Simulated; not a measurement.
## Geometry relaxation of C (part 1 of 2)

System: C (2 atoms in the cell).
Method: DFT PBE, scalar-relativistic, plane waves, PAW, PAW set soft_1, no spin polarisation.

The structure derives from an entry of the Crystallography Open Database.

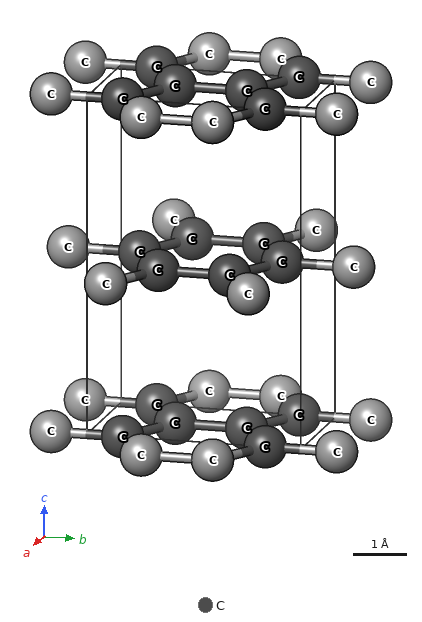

The starting structure (ball-and-stick view of the cell 4 times as large as that of the calculation, set on its symmetry axes, seen slightly off an axis; neighbours outside the cell are drawn fainter). An atom can appear more than once, as a periodic image.

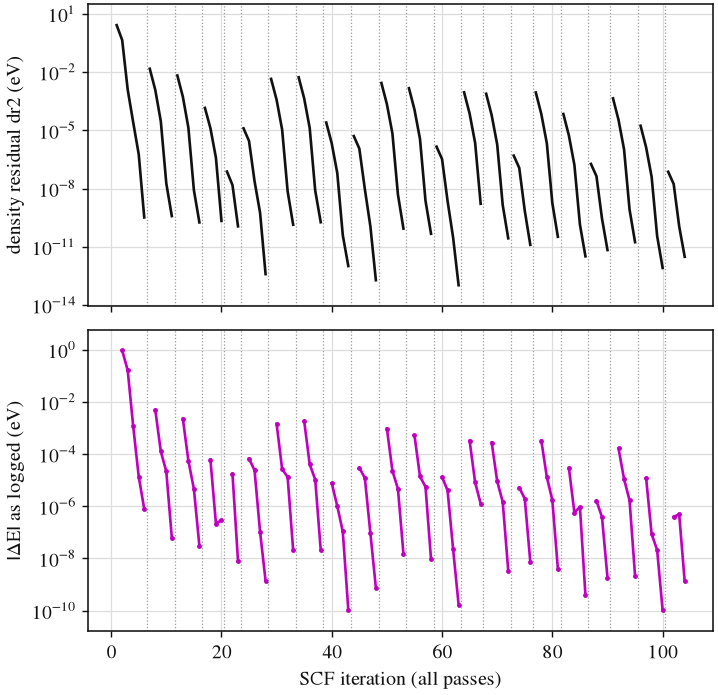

Convergence of the self-consistent field: density residual dr2 and size of the energy change against the SCF iteration. The dotted lines part the SCF passes of the relaxation: geometry steps, rejected trials and re-solves on a re-selected basis. The 22 passes take 3 to 6 iterations each, 104 in all.

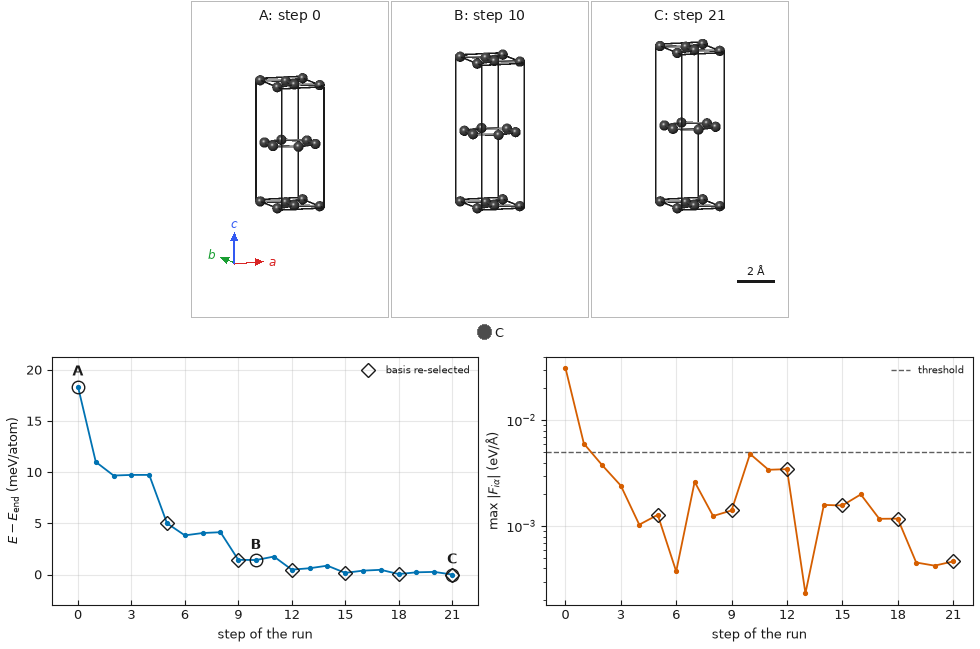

Frames of the relaxation (ball-and-stick view of the cell 4 times as large as that of the calculation, set on its symmetry axes, seen slightly off an axis) above the curves, on which the letters mark them (the first geometry is step 0 here and step 1 in the log).

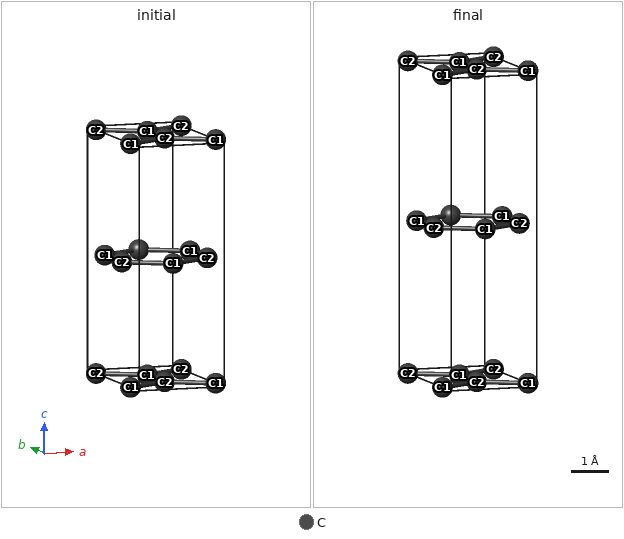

Before (left) and after (right) the relaxation, at one scale (ball-and-stick view of the cell 4 times as large as that of the calculation, set on its symmetry axes, seen slightly off an axis). Over 15 geometry steps the energy falls by 18.1 meV per atom. The largest force component goes from 0.031 to 0.00047 eV/Å. Pressure: 4.59 GPa at the start and 0.01 GPa at the end. 5 further SCFs at an unchanged geometry re-selected the plane-wave basis for the new cell. No atom moves by more than 0.005 Å relative to the cell. Cell: a 2.456 → 2.466 Å (+0.4 %), b 4.254 → 4.272 Å (+0.4 %), c 6.696 → 8.588 Å (+28.3 %). Volume +29.3 %. Among the contacts that change: C1–C2 1.418 → 1.424 Å. The space group stays Fmmm (No. 69). The energy change given includes the shifts at the re-selections in mid-walk, which come without any move. A last SCF at the same geometry on a re-selected plane-wave basis shifts the energy by −0.3 meV per atom. (Atoms are counted from 1 in the order of the input.)

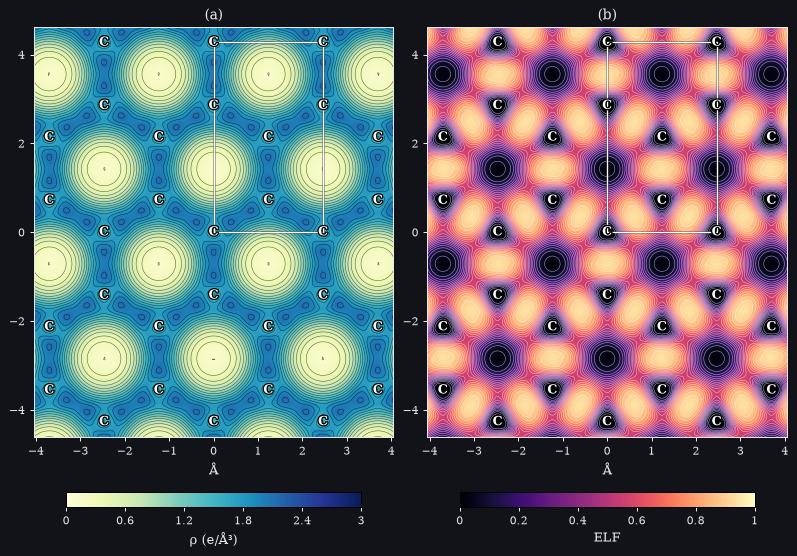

(a) valence electron density; (b) electron localisation function on the (001) plane of the conventional cell. The section cuts through C sites. Away from the nuclei the density in this plane falls to 0.15 e/Å³ at its lowest. The plotted fields are those of the smooth pseudo-waves, so they aren't physical inside the PAW spheres.

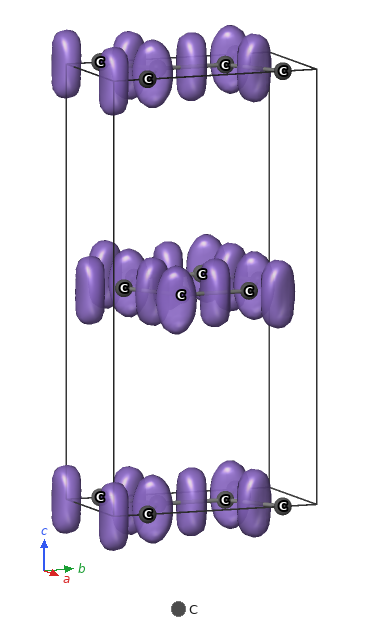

Isosurface of the ELF at 0.8 (purple), seen slightly off an axis. Only the valence region is drawn (cores and ρ < 0.01 e/Å³ removed). Sticks mark near contacts. The outline is the cell set on symmetry axes.

The input and output of the run follow.

### The input
```yaml
crystal:
  lattice:
    - [0.0, 2.127, 3.348]
    - [1.228, 0.0, 3.348]
    - [1.228, 2.127, 0.0]
  atoms:
    - { symbol: C, position: [0.16667, 0.83333, 0.16667] }
    - { symbol: C, position: [0.83333, 0.16667, 0.83333] }
basis:
  ecutwfc: 420
kpoints:
  mp_grid: { grid: [14, 14, 14] }
hamiltonian:
  xc: pbe
  pseudopotentials: { kind: paw, paw: { folder: soft_1 } }
scf:
  occupations: { method: gaussian, width: 0.02 }
output:
  forces: true
  stress: true
  eigenvalues: true
  write_density: true
  write_potential: true
  elf: true
  volumetric_format: npy
relax:
  adjacent_minimum: "off"
  f_tol: 0.005
  max_steps: 80
  cell: { stress_tol: 0.05 }
```

Launched with:
```bash
dft run input.yaml --threads 2 --pin off --max-ram 6144MiB --backend cpu --events-out ev --progress --plain --runs-dir out
```

### Output
```
Engine: dft, aarch64-unknown-linux-gnu
Pseudopotentials: kind: paw
Pseudopotential: C, paw, valence charge 4, recommended cutoff 420 eV (normal), [file]
Functional definition: PBE
  parameter kappa = 0.804
  parameter beta = 0.06672455060314922
  exchange = pbe_x(kappa = kappa, mu = beta*pi^2/3)
  correlation = pbe_c(beta = beta)
Crystal: 2 atoms, lattice volume = 17.490 Å³
Basis set: ecut = 420 eV, 333 PW (Γ), exchange–correlation on 54×48×36 points (8 copies of the dense FFT grid, shifted against one another)
Bands: 8, of which v1, the nominal top of the filled ones, is band 4 counted from 1 (3 counted from 0)
Symmetry: 8 space group operations
Space group: Fmmm (ITA 69), of the structure as read, at distance tolerance 2.6e-5 Å
k-points: 428 of 2744
Non-local potential: C, projectors of the file, l = 0: 2, l = 1: 2, l = 2: 1
PAW form: soft (Blöchl's): semilocal exchange-correlation on the pseudo side does not see the compensation charge
PAW one-centre angular grid: C, 110 points (default); XC on 64 Gauss nodes
Initial density: superposition of atomic densities (chi_scale 0.1, normalization cell)
Initial wavefunctions: pseudopotential atomic-orbital guess
Functional: x = pbe(κ = 0.804, μ = 0.2195149727645171), c = pbe(β = 0.06672455060314922)
SCF iter   1: F=—  HF=-502.959290 eV  |F-HF|=—  |Δ(HF+E_count)|=         —  Δρ=1.30e-1  dr2=2.59e0  ethr=3.10e-3  ⟨swp⟩=4.8  Hψ=23291  notcnv=0
preconditioner: auto → none  [insulator: Δε(μ)=0.512 eV  Ē_g=19.317 eV  σ=0.020 eV  W_gap=1.00  n_scr=2 (ndim 8)  ℏωp=25.1 eV  f_vac=0.000  D(μ)=0.00/eV (n_scr^D=0)  ε∞_Penn≈2.7]
SCF iter   2: F=—  HF=-502.013680 eV  |F-HF|=—  |Δ(HF+E_count)|=   9.46e-1  Δρ=5.51e-2  dr2=4.39e-1  ethr=3.10e-3  ⟨swp⟩=2.5  Hψ=10089  notcnv=0
SCF iter   3: F=—  HF=-501.850735 eV  |F-HF|=—  |Δ(HF+E_count)|=   1.63e-1  Δρ=4.33e-3  dr2=1.23e-3  ethr=3.10e-3  ⟨swp⟩=2.6  Hψ=8147  notcnv=0
SCF iter   4: F=—  HF=-501.851884 eV  |F-HF|=—  |Δ(HF+E_count)|=   1.15e-3  Δρ=3.07e-4  dr2=2.52e-5  ethr=1.53e-5  ⟨swp⟩=2.4  Hψ=8542  notcnv=0
SCF iter   5: F=—  HF=-501.851897 eV  |F-HF|=—  |Δ(HF+E_count)|=   1.36e-5  Δρ=7.01e-5  dr2=5.74e-7  ethr=3.15e-7  ⟨swp⟩=2.7  Hψ=5125  notcnv=0
SCF iter   6: F=-501.851898 eV  HF=-501.851898 eV  |F-HF|=4.51e-10  |Δ(HF+E_count)|=   7.92e-7  Δρ=2.12e-6  dr2=3.25e-10  ethr=1.25e-9  ⟨swp⟩=9.6  Hψ=24378  notcnv=0
SCF 1 converged in 6 iterations: F = -501.851898 eV  dr2 = 3.25e-10
  greatest PAW one-centre occupation: 0.675 electrons in one spin orbital (limit 2), on the C atom at site 1 (counted from 0), in its partial waves of l = 0
relax step   1: F+E_penalty+E_count = -501.85189813 eV  Δ(F+E_penalty+E_count) = +0.000e0 eV  max|allowed force component| = 3.138e-2 eV/Å  Δτ_max = 0.0000 Å  P = +4.593 GPa  Ω = 17.490 Å³  (6 SCF iters, dr2 threshold 1.00e-7 eV, accepted)
Crystal: 2 atoms, lattice volume = 18.437 Å³
Basis set: ecut = 420 eV, 345 PW (Γ), exchange–correlation on 54×48×36 points (8 copies of the dense FFT grid, shifted against one another)
Initial density: handed on by an earlier stage of this run
Initial wavefunctions: those handed on with the density
iter 1 solved again at ethr=1.86e-4 eV; its pass at ethr=3.10e-3 eV (dr2=1.49e-2 eV) is discarded
SCF iter   1: F=—  HF=-501.871671 eV  |F-HF|=—  |Δ(HF+E_count)|=         —  Δρ=7.24e-3  dr2=1.47e-2  ethr=1.86e-4  ⟨swp⟩=1.0  Hψ=34279  notcnv=0
preconditioner: auto → none  [insulator: Δε(μ)=0.534 eV  Ē_g=18.256 eV  σ=0.020 eV  W_gap=1.00  n_scr=2 (ndim 8)  ℏωp=24.5 eV  f_vac=0.070  D(μ)=0.00/eV (n_scr^D=0)  ε∞_Penn≈2.8]
SCF iter   2: F=—  HF=-501.866725 eV  |F-HF|=—  |Δ(HF+E_count)|=   4.95e-3  Δρ=2.40e-3  dr2=1.20e-3  ethr=1.83e-4  ⟨swp⟩=3.0  Hψ=6660  notcnv=0
SCF iter   3: F=—  HF=-501.866597 eV  |F-HF|=—  |Δ(HF+E_count)|=   1.28e-4  Δρ=6.34e-4  dr2=2.93e-5  ethr=1.50e-5  ⟨swp⟩=2.9  Hψ=6780  notcnv=0
SCF iter   4: F=—  HF=-501.866618 eV  |F-HF|=—  |Δ(HF+E_count)|=   2.16e-5  Δρ=1.55e-5  dr2=1.82e-8  ethr=2.50e-9  ⟨swp⟩=8.5  Hψ=25533  notcnv=0
SCF iter   5: F=-501.866618 eV  HF=-501.866618 eV  |F-HF|=1.81e-9  |Δ(HF+E_count)|=   6.24e-8  Δρ=2.25e-6  dr2=3.80e-10  ethr=2.28e-10  ⟨swp⟩=5.7  Hψ=16737  notcnv=0
SCF 2 converged in 5 iterations: F = -501.866618 eV  dr2 = 3.80e-10
[... from here on the iterations of each SCF are left out, up to the last one ...]
relax step   2: F+E_penalty+E_count = -501.86661836 eV  Δ(F+E_penalty+E_count) = -1.472e-2 eV  max|allowed force component| = 6.032e-3 eV/Å  Δτ_max = 0.0002 Å  P = +1.608 GPa  Ω = 18.437 Å³  energy of the carried Pulay correction = -1.937e-3 eV  (5 SCF iters, dr2 threshold 2.00e-7 eV, accepted)
Crystal: 2 atoms, lattice volume = 19.115 Å³
Basis set: ecut = 420 eV, 367 PW (Γ), exchange–correlation on 54×48×36 points (8 copies of the dense FFT grid, shifted against one another)
preconditioner: auto → none  [insulator: Δε(μ)=0.650 eV  Ē_g=18.149 eV  σ=0.020 eV  W_gap=1.00  n_scr=2 (ndim 8)  ℏωp=24.0 eV  f_vac=0.109  D(μ)=0.00/eV (n_scr^D=0)  ε∞_Penn≈2.8]
SCF 3 converged in 5 iterations: F = -501.869281 eV  dr2 = 1.80e-10
relax step   3: F+E_penalty+E_count = -501.86928114 eV  Δ(F+E_penalty+E_count) = -2.663e-3 eV  max|allowed force component| = 3.762e-3 eV/Å  Δτ_max = 0.0000 Å  P = +0.010 GPa  Ω = 19.115 Å³  energy of the carried Pulay correction = -3.262e-3 eV  (5 SCF iters, dr2 threshold 2.00e-7 eV, accepted)
Crystal: 2 atoms, lattice volume = 19.228 Å³
preconditioner: auto → none  [insulator: Δε(μ)=0.675 eV  Ē_g=18.170 eV  σ=0.020 eV  W_gap=1.00  n_scr=2 (ndim 8)  ℏωp=24.0 eV  f_vac=0.093  D(μ)=0.00/eV (n_scr^D=0)  ε∞_Penn≈2.7]
SCF 4 converged in 4 iterations: F = -501.869165 eV  dr2 = 2.16e-10
relax step   4: F+E_penalty+E_count = -501.86916527 eV  Δ(F+E_penalty+E_count) = +1.159e-4 eV  max|allowed force component| = 2.422e-3 eV/Å  Δτ_max = 0.0000 Å  P = -0.031 GPa  Ω = 19.228 Å³  energy of the carried Pulay correction = -3.478e-3 eV  (4 SCF iters, dr2 threshold 1.72e-7 eV, accepted)
Crystal: 2 atoms, lattice volume = 19.232 Å³
preconditioner: auto → none  [insulator: Δε(μ)=0.677 eV  Ē_g=18.175 eV  σ=0.020 eV  W_gap=1.00  n_scr=2 (ndim 8)  ℏωp=23.9 eV  f_vac=0.087  D(μ)=0.00/eV (n_scr^D=0)  ε∞_Penn≈2.7]
SCF 5 converged in 3 iterations: F = -501.869159 eV  dr2 = 1.13e-10
relax step   5: F+E_penalty+E_count = -501.86915917 eV  Δ(F+E_penalty+E_count) = +6.109e-6 eV  max|allowed force component| = 1.036e-3 eV/Å  Δτ_max = 0.0000 Å  P = -0.003 GPa  Ω = 19.232 Å³  energy of the carried Pulay correction = -3.485e-3 eV  (3 SCF iters, dr2 threshold 8.15e-9 eV, accepted)
Basis set: ecut = 420 eV, 367 PW (Γ), exchange–correlation on 60×54×36 points (8 copies of the dense FFT grid, shifted against one another)
Initial wavefunctions: pseudopotential atomic-orbital guess (no wavefunctions were taken with the density)
preconditioner: auto → none  [insulator: Δε(μ)=0.678 eV  Ē_g=18.175 eV  σ=0.020 eV  W_gap=1.00  n_scr=2 (ndim 8)  ℏωp=23.9 eV  f_vac=0.084  D(μ)=0.00/eV (n_scr^D=0)  ε∞_Penn≈2.7]
SCF 6 converged in 5 iterations: F = -501.878622 eV  dr2 = 3.92e-13
relax step   6: F+E_penalty+E_count = -501.87862249 eV  Δ(F+E_penalty+E_count) = -9.463e-3 eV  max|allowed force component| = 1.283e-3 eV/Å  Δτ_max = 0.0000 Å  P = +0.628 GPa  Ω = 19.232 Å³  stress off target by 1.35e0 GPa  SCF on the basis re-selected at this cell (its energy is not comparable with the rows above)  (5 SCF iters)
basis re-selected at this cell: Δ(F+E_penalty+E_count) = -9.463e-3 eV, ΔP = +0.631 GPa vs the last step (what re-selecting the basis moved, of the pressure what is left beyond the Pulay correction that the steps carried, after the strain that the cell walked since its last selection, with what the two solves' SCF thresholds leave and, on support functions, any second-order correction that the steps lacked; it is no measure of the basis error at this ecutwfc). The dense FFT grid was sized anew with the basis: this SCF ran on 30×27×18 points, the steps before it on 27×24×18, so part of this shift can come from that change (see relax.cell in the input reference). This SCF's stress stands 1.35e0 GPa from its target on what of the cell is left free (relax.cell.stress_tol is 5.00e-2 GPa) and its largest allowed force component is 1.28e-3 eV/Å (relax.f_tol is 5.00e-3 eV/Å): not within both, so this SCF does not close the relaxation
Crystal: 2 atoms, lattice volume = 19.835 Å³
Basis set: ecut = 420 eV, 379 PW (Γ), exchange–correlation on 60×54×36 points (8 copies of the dense FFT grid, shifted against one another)
preconditioner: auto → none  [insulator: Δε(μ)=0.764 eV  Ē_g=18.069 eV  σ=0.020 eV  W_gap=1.00  n_scr=2 (ndim 8)  ℏωp=23.6 eV  f_vac=0.151  D(μ)=0.00/eV (n_scr^D=0)  ε∞_Penn≈2.7]
SCF 7 converged in 5 iterations: F = -501.880975 eV  dr2 = 1.37e-10
relax step   7: F+E_penalty+E_count = -501.88097519 eV  Δ(F+E_penalty+E_count) = -2.353e-3 eV  max|allowed force component| = 3.751e-4 eV/Å  Δτ_max = 0.0001 Å  P = +0.310 GPa  Ω = 19.835 Å³  energy of the carried Pulay correction = -1.464e-3 eV  (5 SCF iters, dr2 threshold 2.00e-7 eV, accepted)
Crystal: 2 atoms, lattice volume = 20.510 Å³
Basis set: ecut = 420 eV, 387 PW (Γ), exchange–correlation on 60×54×36 points (8 copies of the dense FFT grid, shifted against one another)
preconditioner: auto → none  [insulator: Δε(μ)=0.850 eV  Ē_g=17.992 eV  σ=0.020 eV  W_gap=1.00  n_scr=2 (ndim 8)  ℏωp=23.2 eV  f_vac=0.180  D(μ)=0.00/eV (n_scr^D=0)  ε∞_Penn≈2.7]
SCF 8 converged in 5 iterations: F = -501.880516 eV  dr2 = 1.84e-10
relax step   8: F+E_penalty+E_count = -501.88051566 eV  Δ(F+E_penalty+E_count) = +4.595e-4 eV  max|allowed force component| = 2.630e-3 eV/Å  Δτ_max = 0.0000 Å  P = +0.006 GPa  Ω = 20.510 Å³  energy of the carried Pulay correction = -3.512e-3 eV  (5 SCF iters, dr2 threshold 2.00e-7 eV, accepted)
Crystal: 2 atoms, lattice volume = 20.558 Å³
preconditioner: auto → none  [insulator: Δε(μ)=0.860 eV  Ē_g=18.025 eV  σ=0.020 eV  W_gap=1.00  n_scr=2 (ndim 8)  ℏωp=23.2 eV  f_vac=0.168  D(μ)=0.00/eV (n_scr^D=0)  ε∞_Penn≈2.7]
SCF 9 converged in 5 iterations: F = -501.880357 eV  dr2 = 1.02e-12
relax step   9: F+E_penalty+E_count = -501.88035692 eV  Δ(F+E_penalty+E_count) = +1.587e-4 eV  max|allowed force component| = 1.250e-3 eV/Å  Δτ_max = 0.0000 Å  P = -0.002 GPa  Ω = 20.558 Å³  energy of the carried Pulay correction = -3.678e-3 eV  (5 SCF iters, accepted)
Basis set: ecut = 420 eV, 387 PW (Γ), exchange–correlation on 60×60×36 points (8 copies of the dense FFT grid, shifted against one another)
preconditioner: auto → none  [insulator: Δε(μ)=0.859 eV  Ē_g=18.028 eV  σ=0.020 eV  W_gap=1.00  n_scr=2 (ndim 8)  ℏωp=23.2 eV  f_vac=0.168  D(μ)=0.00/eV (n_scr^D=0)  ε∞_Penn≈2.7]
SCF 10 converged in 5 iterations: F = -501.885753 eV  dr2 = 1.90e-13
relax step  10: F+E_penalty+E_count = -501.88575268 eV  Δ(F+E_penalty+E_count) = -5.396e-3 eV  max|allowed force component| = 1.412e-3 eV/Å  Δτ_max = 0.0000 Å  P = +0.125 GPa  Ω = 20.558 Å³  stress off target by 5.05e-1 GPa  SCF on the basis re-selected at this cell (its energy is not comparable with the rows above)  (5 SCF iters)
basis re-selected at this cell: Δ(F+E_penalty+E_count) = -5.396e-3 eV, ΔP = +0.127 GPa vs the last step (what re-selecting the basis moved, of the pressure what is left beyond the Pulay correction that the steps carried, after the strain that the cell walked since its last selection, with what the two solves' SCF thresholds leave and, on support functions, any second-order correction that the steps lacked; it is no measure of the basis error at this ecutwfc). The dense FFT grid was sized anew with the basis: this SCF ran on 30×30×18 points, the steps before it on 30×27×18, so part of this shift can come from that change (see relax.cell in the input reference). This SCF's stress stands 5.05e-1 GPa from its target on what of the cell is left free (relax.cell.stress_tol is 5.00e-2 GPa) and its largest allowed force component is 1.41e-3 eV/Å (relax.f_tol is 5.00e-3 eV/Å): not within both, so this SCF does not close the relaxation
Crystal: 2 atoms, lattice volume = 21.057 Å³
preconditioner: auto → none  [insulator: Δε(μ)=0.910 eV  Ē_g=17.952 eV  σ=0.020 eV  W_gap=1.00  n_scr=2 (ndim 8)  ℏωp=22.9 eV  f_vac=0.198  D(μ)=0.00/eV (n_scr^D=0)  ε∞_Penn≈2.6]
SCF 11 converged in 5 iterations: F = -501.885795 eV  dr2 = 8.64e-11
relax step  11: F+E_penalty+E_count = -501.88579481 eV  Δ(F+E_penalty+E_count) = -4.213e-5 eV  max|allowed force component| = 4.826e-3 eV/Å  Δτ_max = 0.0000 Å  P = +0.070 GPa  Ω = 21.057 Å³  energy of the carried Pulay correction = -1.078e-3 eV  (5 SCF iters, dr2 threshold 2.00e-7 eV, accepted)
Crystal: 2 atoms, lattice volume = 21.425 Å³
Basis set: ecut = 420 eV, 411 PW (Γ), exchange–correlation on 60×60×36 points (8 copies of the dense FFT grid, shifted against one another)
preconditioner: auto → none  [insulator: Δε(μ)=0.945 eV  Ē_g=17.929 eV  σ=0.020 eV  W_gap=1.00  n_scr=2 (ndim 8)  ℏωp=22.7 eV  f_vac=0.204  D(μ)=0.00/eV (n_scr^D=0)  ε∞_Penn≈2.6]
SCF 12 converged in 5 iterations: F = -501.885115 eV  dr2 = 4.69e-11
```
